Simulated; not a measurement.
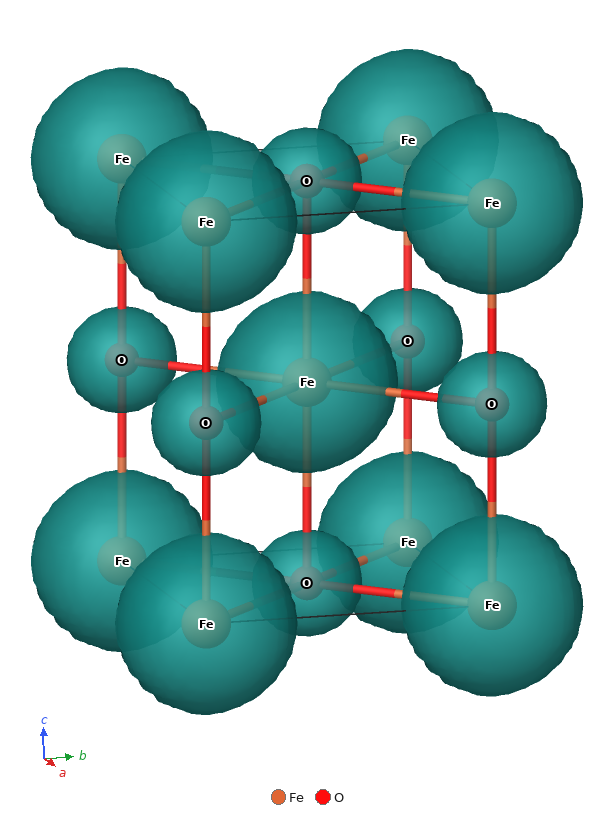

Figure. FeO. Isosurfaces of the spin density at +0.15 (teal) and −0.15 e/Å³ (pink), seen slightly off an axis. Sticks mark near contacts.

Space group I4/mmm (the run itself found C2/m); changed on purpose from its base cell (band edges of the strained film's bulk); computed pressure about −2 GPa in this cell; spin-polarised.

These are results of DFT PBEsol, scalar-relativistic, plane waves, PAW, not measurements.

The density is the valence pseudo-density of a PAW calculation; it isn't the true density close to the nuclei.

> Describe the spin distribution.

The largest spin moments sit on Fe: +3.4 μB (×2) in one cell of 4 atoms, with smaller moments on other sites: O (up to +0.33 μB): parallel main moments, as the calculation's own cell holds one site of this kind. The cell of the calculation (2 atoms) carries 4.0 μB of net spin moment. Only one sign reaches the isovalue.

Run time: the PBEsol single point behind this (2 atoms in its input) took 8.4 s of wall time on 4 threads of Arm Neoverse V2, with a peak memory of 0.58 GiB. The host was shared, so the time is rough. The program was a development build.
